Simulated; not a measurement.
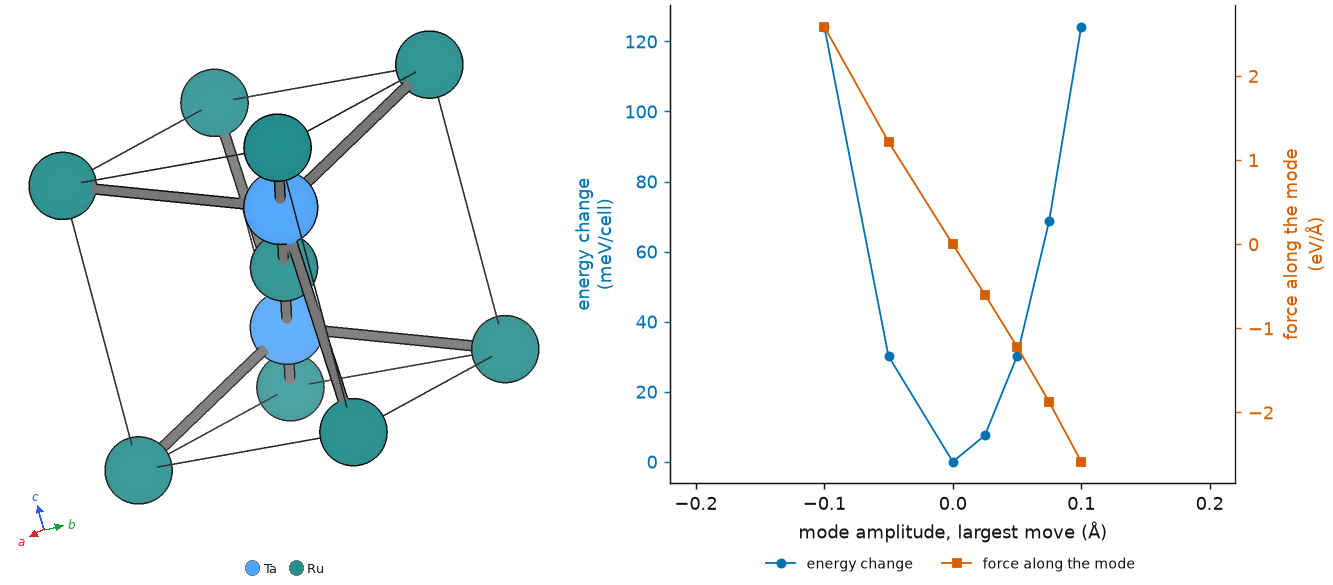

The picture above shows the energy change and force along the mode against mode amplitude for TaRu, space group Pm-3m (No. 221). The cell is drawn beside the plot.

The given structure:
```
CELL_PARAMETERS angstrom
-3.13981 0.00000 -3.13981
0.00000 -3.13981 -3.13981
-3.13981 -3.13981 0.00000
ATOMIC_POSITIONS crystal
Ta 0.25000 0.25000 0.25000
Ta 0.75000 0.75000 0.75000
Ru 0.00000 0.00000 0.00000
Ru 0.50000 0.50000 0.50000
```

Displacement pattern for amplitude 1 (x, y, z for each atom, in the order of the cell):
```json
{"atom": "Ta1", "x": "0.00", "y": "-0.56", "z": "0.00"}
{"atom": "Ta2", "x": "0.00", "y": "-0.56", "z": "0.00"}
{"atom": "Ru3", "x": "0.00", "y": "1.00", "z": "0.00"}
{"atom": "Ru4", "x": "0.00", "y": "1.00", "z": "0.00"}
```

Computed with an electronic-structure code: a normal mode of the cell frozen into a crystal at growing amplitude, by plane-wave density functional theory with PAW datasets, free energies less that of the undisturbed cell; scalar-relativistic. Level: PBEsol, no spin polarisation.

| setting | value |
| --- | --- |
| wave cutoff | 420 eV |
| k mesh | 16×16×16 |
| occupations | Gaussian |
| smearing width | 0.15 eV |
| k shift | (0, 0, 0) (mesh steps) |
| start | relaxed |

The points at mode amplitude −0.15, −0.05, 0.1 and 0.2 follow from computed ones by symmetry.

The points at mode amplitude −0.200 Å, −0.150 Å, 0.125 Å, 0.150 Å, 0.175 Å and 0.200 Å are left out of the plot. What values does the calculation give there?

```csv
"mode amplitude, largest move (Å)",energy change (meV/cell),force along the mode (eV/Å)
-0.200,544.3,5.8
-0.150,293.2,4.2
0.125,198.5,-3.4
0.150,293.2,-4.2
0.175,408.6,-5.0
0.200,544.3,-5.8
```

Time and hardware: 9 of the runs behind this (PBEsol single point; inputs of 4 atoms) needed 5.1 to 30 s of wall time each (median 22 s), on 2 threads of AMD EPYC 7R43 (Zen 3). Launch command: `dft run input.yaml --threads 2 --pin off --max-ram 5120MiB --backend cpu --events-out ev --progress --plain --runs-dir out`. The hosts were shared, and the program was a development build.
